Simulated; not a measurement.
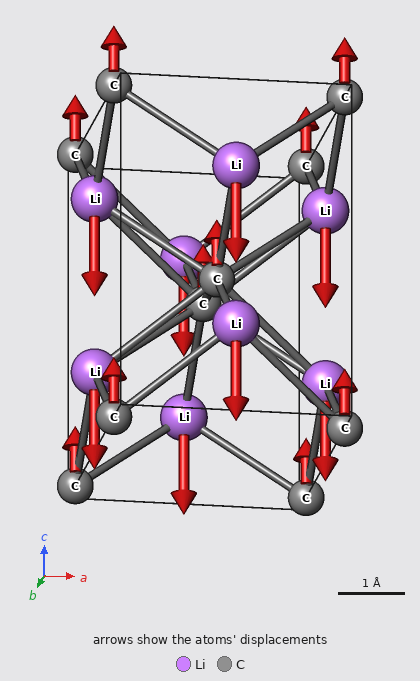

One vibrational mode of a crystal of LiC at the zone centre. The red arrows are the displacements of the atoms (eigenvector over the root of the mass), of arbitrary overall length and sign. The picture is a ball-and-stick view of the conventional cell (2 times the calculation's cell), seen from a free direction. Lengths and directions refer to the drawn axes.

Computed with DFT PBEsol, scalar-relativistic, plane waves, PAW.

Input file:
```yaml
crystal:
  lattice:
    - [-1.7865178371, 2.4025574352, 2.6524362802]
    - [1.7865178371, -2.4025574352, 2.6524362802]
    - [1.7865178371, 2.4025574352, -2.6524362802]
  atoms:
    - { symbol: Li, position: [0.7385686321, 0.2385686321, 0.5] }
    - { symbol: Li, position: [0.2614313679, 0.7614313679, 0.5] }
    - { symbol: C, position: [0.1307861647, 0.0, 0.1307861647] }
    - { symbol: C, position: [0.8692138353, 0.0, 0.8692138353] }
basis:
  ecutwfc: 420
kpoints:
  mp_grid: { grid: [8, 8, 8] }
hamiltonian:
  xc: pbesol
scf:
  occupations: { method: fixed }
output:
  eigenvalues: true
phonons:
  method: dfpt
  dielectric: true
  rigid_motions: translations
  raman: true
  eigenvectors: true
```

Launched with:
```bash
dft run input.yaml --threads 1 --pin off --max-ram 4096MiB --backend cpu --events-out ev --progress --plain --runs-dir out
```

Frequencies are those without the non-analytic (LO–TO) term.

What mode is this, and where does it lie in the spectrum?

Answer. This is the B₁u mode at 374 cm⁻¹, optical level 5 of 9, counted from below, infrared-active by symmetry. The Li sublattice moves against the C sublattice, along c; the kinetic energy is shared as Li 63 %, C 37 %. Its infrared intensity is 9.2 (D/Å)²/amu.

Cost: the PBEsol phonon run behind this took 23 min of wall time on one thread of Arm Neoverse V2, with a peak memory of 2.9 GiB. The host was shared, and the program was a development build.
